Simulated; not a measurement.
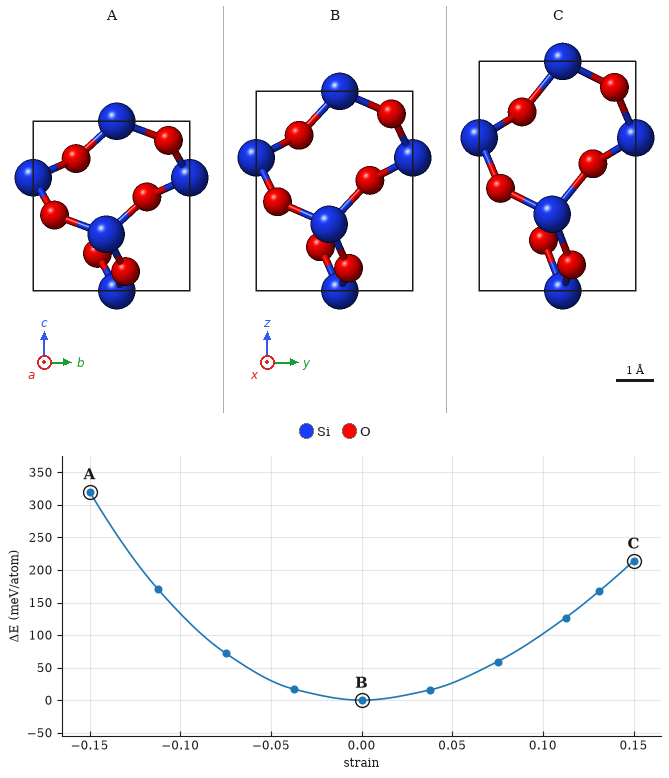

Crystalline SiO$_{2}$ (P3_221): the cell is strained along z alone, with the atoms kept at their fractional coordinates. x, y and z are the Cartesian axes of the input. The lettered frames are marked on the plot. Style: ball-and-stick. Shown: the cell of the calculation, along the a axis.

These are results of DFT PBE+D3(BJ), scalar-relativistic, plane waves, PAW, not measurements. Settings: plane-wave cutoff 420 eV; k-point mesh 6 × 6 × 4; occupations gaussian; smearing width 0.05 eV; no spin polarisation. Energies (free energies at the smearing named) are counted from the relaxed crystal.

> What does the scan show?

Of the computed points the lowest is at the strain 0.00, 0 meV/atom. At the ends of the scan the energy is 320 meV/atom (−0.15) and 214 meV/atom (0.15). The distortion keeps the space group P3_221. At the strain −0.15 the cell of the drawing goes c 5.422 → 4.609 Å.

The computed points:

```csv
strain,ΔE (meV/atom)
−0.1500,320
−0.1125,171
−0.0750,72
−0.0375,17
0.0000,0
0.0375,16
0.0750,59
0.1125,127
0.1312,168
0.1500,214
```

Timing: 10 of the runs behind this (PBE+D3(BJ) single point; inputs of 9 atoms) needed 2.2 to 2.8 s of wall time each (median 2.5 s), on 2 threads of Intel Xeon 6975P-C (Granite Rapids) or Intel Xeon Platinum 8488C (Sapphire Rapids). The hosts were shared, so the times are rough. The program was a development build.
